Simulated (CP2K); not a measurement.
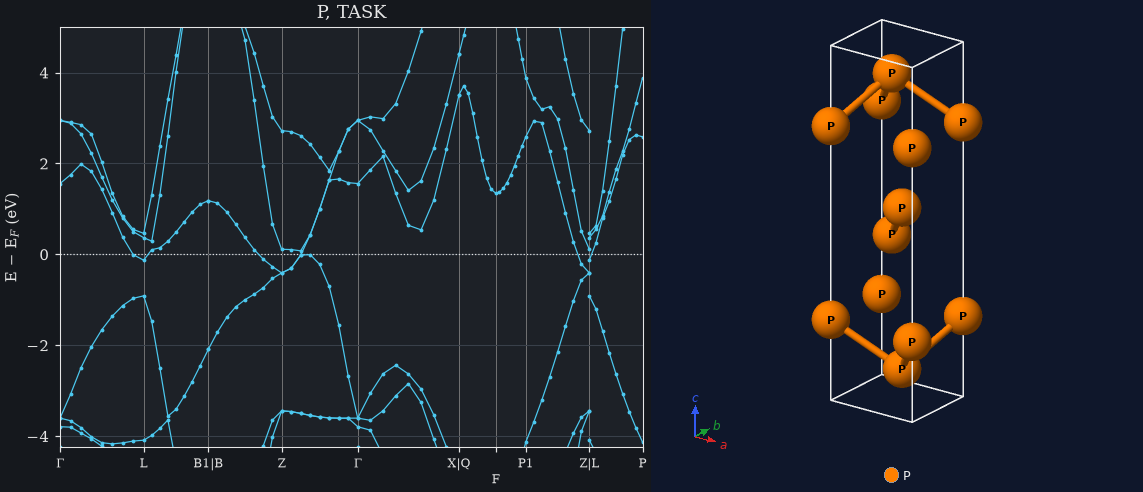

Band structure, beside the structure. Energies are counted from the Fermi level.

System: P, space group R-3m, 2 atoms in the primitive cell.

```cif
data_structure
_symmetry_space_group_name_H-M 'P 1'
_symmetry_Int_Tables_number 1
_cell_length_a 3.7102
_cell_length_b 3.7102
_cell_length_c 3.7102
_cell_angle_alpha 55.437
_cell_angle_beta 55.437
_cell_angle_gamma 55.437
_cell_volume 32.29
loop_
_atom_site_label
_atom_site_type_symbol
_atom_site_fract_x
_atom_site_fract_y
_atom_site_fract_z
_atom_site_occupancy
P1 P 0.77292 0.77292 0.77292 1
P2 P 0.22708 0.22708 0.22708 1
```

Computed with CP2K 2026.2: TASK, POTENTIAL_UZH P GTH-SCAN-q5; TZVP-MOLOPT-SCAN-GTH basis, no spin polarisation, no spin-orbit coupling, 9×9×9 k mesh, Fermi-Dirac smearing of 0.1 eV.

Does this material conduct, going by its bands?

Answer. A metal: bands cross the Fermi level along this path.

Which levels at Z lie nearest to the Fermi level?

Answer. At Z the nearest levels lie 0.41 eV below and 0.11 eV above the Fermi level.

The potentials were made for another functional. The basis of atomic orbitals isn't converged, which shifts gaps and empty levels. The cell is at 6 GPa in this functional. This isn't the form of P at room conditions, which is orthorhombic. Bands are joined in order of energy, so crossings between the computed points show as kinks or gaps. In reduced coordinates of the cell that was run, L is (0.5, 0, 0), B1 is (0.5, 0.234, −0.234), B is (0.766, 0.5, 0.234), Z is (0.5, 0.5, 0.5), X is (0.367, 0, −0.367), Q is (0.633, 0.367, 0), F is (0.5, 0.5, 0), P1 is (0.633, 0.633, 0.234) and P is (0.766, 0.367, 0.367).

Time and hardware: the TASK band structure behind this (2 atoms in its input) took 41 s of wall time on one thread of Arm Neoverse V2. The command was `OMP_NUM_THREADS=1 cp2k.psmp -i p_bands.inp -o p_bands.out`. The host was shared with other jobs, which can slow a run.
